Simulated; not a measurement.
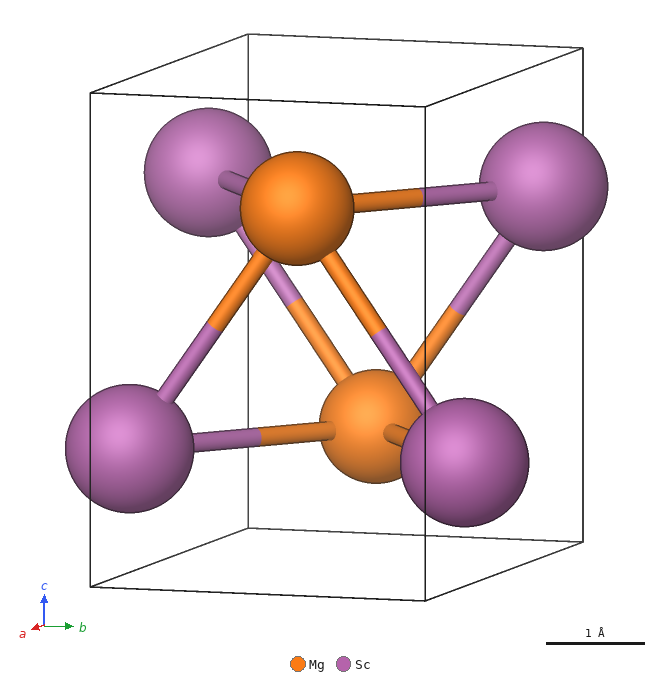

The crystal in a ball-and-stick representation, seen slightly off an axis. The lines enclose the simulation cell; boundary atoms appear with their images.

```xyz
4
Lattice="5.0832 0.0000 0.0000 0.0000 3.6051 0.0000 0.0000 0.0000 5.0831" Properties=species:S:1:pos:R:3 pbc="T T T"
Mg    3.8124    1.8025    3.8142
Mg    1.2708    1.8025    1.2689
Sc    3.8124    0.0000    1.2725
Sc    1.2708    0.0000    3.8106
```

Electronic-structure method: DFT PBE, scalar-relativistic, plane waves, PAW. Parameters: a kinetic-energy cutoff of 420 eV, Brillouin-zone sampling on an 8×12×8 mesh, Gaussian smearing of 0.1 eV, no spin polarisation.

> What are the atomic charges by Bader's partition?

Mg -0.71 e; Sc +0.71 e.

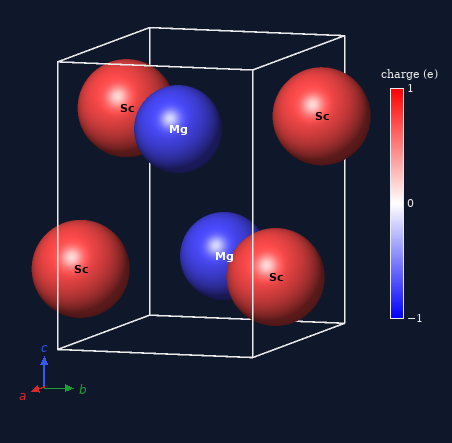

The atoms coloured by those charges.

The structure comes from a structure listed in the Materials Project. Earlier steps of the study may have refined or changed the cell and positions. The program was used for an electronic-structure calculation on it.

The PBE single point behind this (4 atoms in its input) took 50 s (wall time) on one thread of Intel Xeon 6975P-C (Granite Rapids). The command was `dft run input.yaml --threads 1 --pin off --max-ram 2560MiB --backend cpu --events-out ev --progress --plain --runs-dir out`. The host was shared, and the program was a development build.
